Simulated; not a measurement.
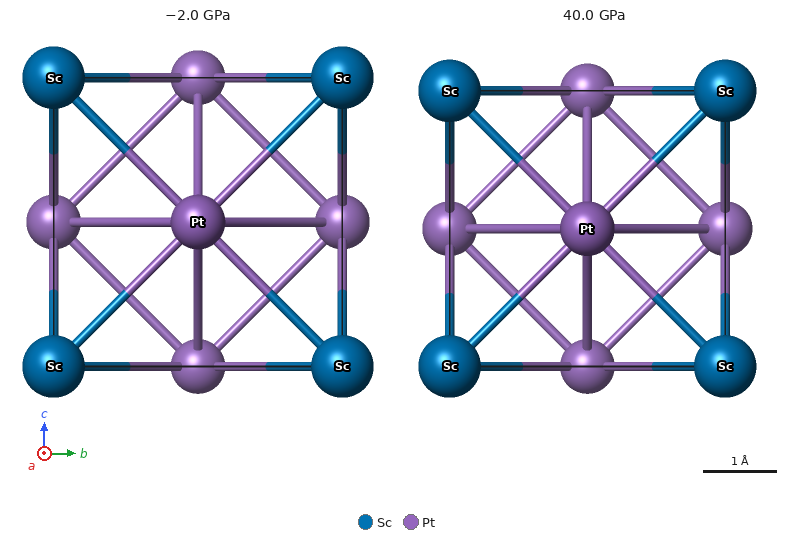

Solid ScPt3 (set up in Pm-3m), relaxed (cell and atoms) at several target pressures. The picture shows the first and the last member. Style: ball-and-stick. Shown: the cell of the calculation, along the a axis.

Computed with an electronic-structure code: DFT r2SCAN, scalar-relativistic, plane waves, PAW. (plane-wave cutoff 500 eV; k-point mesh 10 × 10 × 10 at −2.0 to 20.0, 12 × 12 × 12 at 40.0 GPa; occupations gaussian; smearing width 0.1 eV; no spin polarisation; cell and atoms relaxed; force threshold 0.008 eV/Å)

| pressure (GPa) | volume (Å³/atom) | a (Å) |
| --- | --- | --- |
| −2.0 | 15.877 | 3.990 |
| 0.0 | 15.728 | 3.977 |
| 2.0 | 15.589 | 3.965 |
| 5.0 | 15.392 | 3.949 |
| 10.0 | ? | ? |
| 20.0 | 14.587 | 3.879 |
| 40.0 | 13.794 | 3.807 |

Fill in the missing row.

Answer. Murnaghan's form V = V₀(1 + B′P/B₀)^(−1/B′), with V₀ = 15.728 Å³ from the row at zero pressure, fits the other rows with B₀ = 221 GPa and B′ = 4.67 (largest miss 0.003 Å³). At 10.0 GPa it gives 15.728 × (1 + 4.67 × 10.0/221)^(−1/4.67) = 15.095 Å³ per atom. The calculation gives 15.095 Å³/atom (a = 3.923 Å). The estimate is right to the digits shown. From the first member to the last: Pt–Sc 2.821 → 2.692 Å, Pt–Pt 2.821 → 2.692 Å.

The whole series:

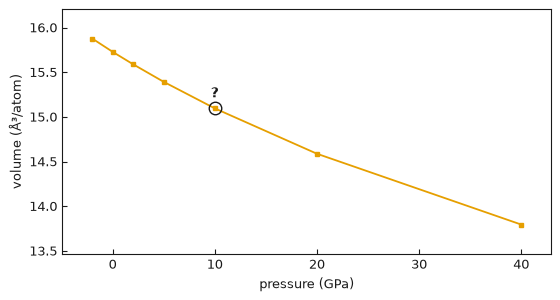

Whether another phase lies lower wasn't checked.

Timing: 7 of the runs behind this (inputs of 4 atoms) needed 61 to 92 s of wall time each (median 80 s), on one thread of Arm Neoverse V1 or Intel Xeon Platinum 8259CL (Skylake/Cascade Lake). Among them: r2SCAN cell relaxation, 92 s. Launch command: `dft run input.yaml --threads 1 --pin off --max-ram 2560MiB --backend cpu --events-out ev --progress --plain --runs-dir out`. The hosts were shared, so the times are rough. The program was a development build.
